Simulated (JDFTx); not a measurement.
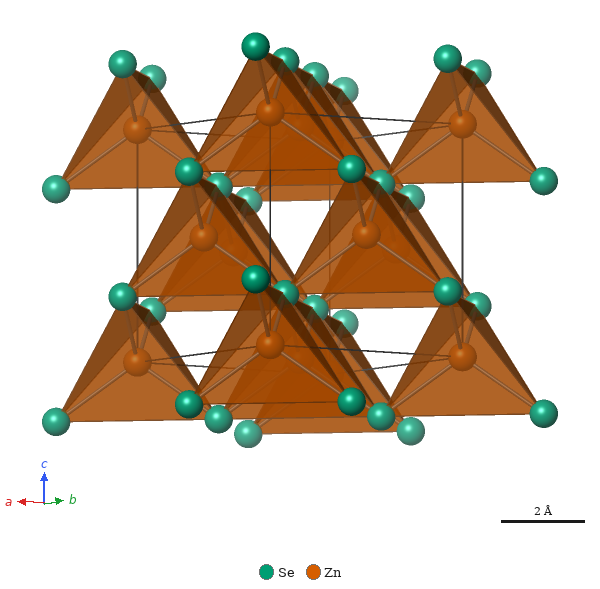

Figure 1. The input geometry (polyhedral view of the cell 4 times as large as that of the calculation, set on its symmetry axes, seen at an oblique angle; polyhedra are completed across the faces of the cell). An atom can appear more than once, as a periodic image.

ZnSe: band-structure run

- system: ZnSe (F-43m, 2 atoms in the cell)
- method: Kohn-Sham DFT of a periodic cell, PBEsol, PseudoDojo-SR-PBEsol-0.4.1-standard, no spin polarisation (JDFTx 1.7.0 (patched build))

The structure derives from an entry of the Crystallography Open Database.

Log
```
*************** JDFTx 1.7.0 (patched build) ***************

Input parsed successfully to the following command list (including defaults):
[... the input with its defaults ...]

---------- Initializing the Grid ----------
R =
[            0      5.35511      5.35511  ]
[      5.35511            0      5.35511  ]
[      5.35511      5.35511            0  ]
unit cell volume = 307.138
G =
[  -0.586654   0.586654   0.586654  ]
[   0.586654  -0.586654   0.586654  ]
[   0.586654   0.586654  -0.586654  ]
Minimum fftbox size, Smin = [  64  64  64  ]
Chosen fftbox size, S = [  64  64  64  ]

---------- Initializing tighter grid for wavefunction operations ----------
R =
[            0      5.35511      5.35511  ]
[      5.35511            0      5.35511  ]
[      5.35511      5.35511            0  ]
unit cell volume = 307.138
G =
[  -0.586654   0.586654   0.586654  ]
[   0.586654  -0.586654   0.586654  ]
[   0.586654   0.586654  -0.586654  ]
Minimum fftbox size, Smin = [  48  48  48  ]
Chosen fftbox size, S = [  48  48  48  ]

---------- Exchange Correlation functional ----------
Initalized PBEsol GGA exchange.
Initalized PBEsol GGA correlation.

---------- Setting up pseudopotentials ----------
Width of ionic core gaussian charges (only for fluid interactions / plotting) set to 0

Reading pseudopotential file 'pseudo/Se.upf':
  'Se' pseudopotential, 'PBESOL' functional
  Generated using ONCVPSP code by D. R. Hamann
  16 valence electrons, 3 orbitals, 6 projectors, 1001 radial grid points, with lMax = 2
    3D    l: 2   occupation: 10.0   eigenvalue: -1.952113
    4S    l: 0   occupation:  2.0   eigenvalue: -0.635470
    4P    l: 1   occupation:  4.0   eigenvalue: -0.239251
  Core radius for overlap checks: 1.83 bohrs.

Reading pseudopotential file 'pseudo/Zn.upf':
  'Zn' pseudopotential, 'PBESOL' functional
  Generated using ONCVPSP code by D. R. Hamann
  20 valence electrons, 4 orbitals, 6 projectors, 1001 radial grid points, with lMax = 2
    3S    l: 0   occupation:  2.0   eigenvalue: -4.737836
    3P    l: 1   occupation:  6.0   eigenvalue: -3.059602
    3D    l: 2   occupation: 10.0   eigenvalue: -0.373698
    4S    l: 0   occupation:  2.0   eigenvalue: -0.220431
  Core radius for overlap checks: 1.79 bohrs.

Initialized 2 species with 2 total atoms.

Folded 50 k-points by 1x1x1 to 50 k-points.

---------- Setting up k-points, bands, fillings ----------
No reducable k-points.
Computing the number of bands and number of electrons
Calculating initial fillings.
nElectrons:  36.000000   nBands: 25   nStates: 50

----- Setting up reduced wavefunction bases (one per k-point) -----
average nbasis = 4137.320 , ideal nbasis = 4136.479

---------- Setting up ewald sum ----------
Optimum gaussian width for ewald sums = 2.432196 bohr.
Real space sum over 1331 unit cells with max indices [  5  5  5  ]
Reciprocal space sum over 2197 terms with max indices [  6  6  6  ]

---------- Allocating electronic variables ----------
Reading n from file 'run.n' ... done
Initializing wave functions:  linear combination of atomic orbitals
Note: number of bands (25) exceeds available atomic orbitals (19)

----------- Band structure minimization -------------
Minimization will be done independently for each quantum number.

---- Minimization of quantum number:     0  [ +0.0000000 +0.0000000 +0.0000000 ]  0.040000000 ----
BandDavidson: Iter:   0  Eband: -0.513780427294473
BandDavidson: Iter:   1  Eband: -0.557823869783455  dEband: -4.404344e-02
BandDavidson: Iter:   2  Eband: -0.564875741292492  dEband: -7.051872e-03
BandDavidson: Iter:   3  Eband: -0.566011209994590  dEband: -1.135469e-03
[... 659 lines of inner loops ...]
BandDavidson: Iter:   9  Eband: -0.552862780379191  dEband: -1.570405e-06
BandDavidson: Iter:  10  Eband: -0.552863459824999  dEband: -6.794458e-07
BandDavidson: Converged (dEband<1.000000e-06)
	FillingsUpdate:  mu: +0.325970998  nElectrons: 36.000000

Dumping 'bands.eigStats' ...
	eMin: -4.287294 at state 0 ( [ +0.000000 +0.000000 +0.000000 ] spin 0 )
	HOMO: +0.303282 at state 0 ( [ +0.000000 +0.000000 +0.000000 ] spin 0 )
	mu  : +0.325971
	LUMO: +0.346266 at state 20 ( [ +0.000000 +0.000000 +0.000000 ] spin 0 )
	eMax: +0.869845 at state 13 ( [ +0.328125 +0.328125 -0.343750 ] spin 0 )
	HOMO-LUMO gap: +0.042983
	Optical gap  : +0.042983 at state 0 ( [ +0.000000 +0.000000 +0.000000 ] spin 0 )
Done!
```

The run was set up as follows.

Input
```
lattice \
    0.0000000000     5.3551058920     5.3551058920 \
    5.3551058920     0.0000000000     5.3551058920 \
    5.3551058920     5.3551058920     0.0000000000
coords-type Cartesian
ion Se     8.0326588379     8.0326588379     8.0326588379 1
ion Zn     0.0000000000     0.0000000000     0.0000000000 1

ion-species pseudo/Se.upf
ion-species pseudo/Zn.upf
elec-cutoff 43 344
elec-ex-corr gga-PBEsol
elec-smearing Fermi 0.0018374661
elec-n-bands 25
electronic-minimize nIterations 30 energyDiffThreshold 1e-06
davidson-band-ratio 1.3
forces-output-coords Cartesian
include path.kpoints
symmetries none
fix-electron-density run.$VAR

dump-name bands.$VAR
dump End Ecomponents EigStats BandEigs Kpoints Forces
```

File path.kpoints
```
kpoint +0.0000000000 +0.0000000000 +0.0000000000 0.020000000000
kpoint +0.0714285714 +0.0000000000 +0.0714285714 0.020000000000
kpoint +0.1428571429 +0.0000000000 +0.1428571429 0.020000000000
kpoint +0.2142857143 +0.0000000000 +0.2142857143 0.020000000000
kpoint +0.2857142857 +0.0000000000 +0.2857142857 0.020000000000
kpoint +0.3571428571 +0.0000000000 +0.3571428571 0.020000000000
kpoint +0.4285714286 +0.0000000000 +0.4285714286 0.020000000000
kpoint +0.5000000000 +0.0000000000 +0.5000000000 0.020000000000
kpoint +0.5000000000 +0.0833333333 +0.5833333333 0.020000000000
kpoint +0.5000000000 +0.1666666667 +0.6666666667 0.020000000000
kpoint +0.5000000000 +0.2500000000 +0.7500000000 0.020000000000
kpoint +0.4375000000 +0.3125000000 +0.7500000000 0.020000000000
kpoint +0.3750000000 +0.3750000000 +0.7500000000 0.020000000000
kpoint +0.3281250000 +0.3281250000 +0.6562500000 0.020000000000
kpoint +0.2812500000 +0.2812500000 +0.5625000000 0.020000000000
kpoint +0.2343750000 +0.2343750000 +0.4687500000 0.020000000000
kpoint +0.1875000000 +0.1875000000 +0.3750000000 0.020000000000
kpoint +0.1406250000 +0.1406250000 +0.2812500000 0.020000000000
kpoint +0.0937500000 +0.0937500000 +0.1875000000 0.020000000000
kpoint +0.0468750000 +0.0468750000 +0.0937500000 0.020000000000
kpoint +0.0000000000 +0.0000000000 +0.0000000000 0.020000000000
kpoint +0.0833333333 +0.0833333333 +0.0833333333 0.020000000000
kpoint +0.1666666667 +0.1666666667 +0.1666666667 0.020000000000
kpoint +0.2500000000 +0.2500000000 +0.2500000000 0.020000000000
kpoint +0.3333333333 +0.3333333333 +0.3333333333 0.020000000000
kpoint +0.4166666667 +0.4166666667 +0.4166666667 0.020000000000
kpoint +0.5000000000 +0.5000000000 +0.5000000000 0.020000000000
kpoint +0.5250000000 +0.4500000000 +0.5250000000 0.020000000000
kpoint +0.5500000000 +0.4000000000 +0.5500000000 0.020000000000
kpoint +0.5750000000 +0.3500000000 +0.5750000000 0.020000000000
kpoint +0.6000000000 +0.3000000000 +0.6000000000 0.020000000000
kpoint +0.6250000000 +0.2500000000 +0.6250000000 0.020000000000
kpoint +0.5625000000 +0.2500000000 +0.6875000000 0.020000000000
kpoint +0.5000000000 +0.2500000000 +0.7500000000 0.020000000000
kpoint +0.5000000000 +0.2916666667 +0.7083333333 0.020000000000
kpoint +0.5000000000 +0.3333333333 +0.6666666667 0.020000000000
kpoint +0.5000000000 +0.3750000000 +0.6250000000 0.020000000000
kpoint +0.5000000000 +0.4166666667 +0.5833333333 0.020000000000
kpoint +0.5000000000 +0.4583333333 +0.5416666667 0.020000000000
kpoint +0.5000000000 +0.5000000000 +0.5000000000 0.020000000000
kpoint +0.4791666667 +0.4791666667 +0.5416666667 0.020000000000
kpoint +0.4583333333 +0.4583333333 +0.5833333333 0.020000000000
kpoint +0.4375000000 +0.4375000000 +0.6250000000 0.020000000000
kpoint +0.4166666667 +0.4166666667 +0.6666666667 0.020000000000
kpoint +0.3958333333 +0.3958333333 +0.7083333333 0.020000000000
kpoint +0.3750000000 +0.3750000000 +0.7500000000 0.020000000000
kpoint +0.6250000000 +0.2500000000 +0.6250000000 0.020000000000
kpoint +0.5833333333 +0.1666666667 +0.5833333333 0.020000000000
kpoint +0.5416666667 +0.0833333333 +0.5416666667 0.020000000000
kpoint +0.5000000000 +0.0000000000 +0.5000000000 0.020000000000
```

Launch command:
```bash
jdftx -c 1 -i bands.in -o bands.out
```

Results in brief

```csv
quantity,value
outcome,converged
space group (tolerance 0.01 Å),F-43m (216)
electrons treated,36
gap on the band path,1.17 eV
hardware,"1 thread of Arm Neoverse V2, 24 GiB of memory available, shared host"
wall time,55 s
peak memory,0.15 GiB
```
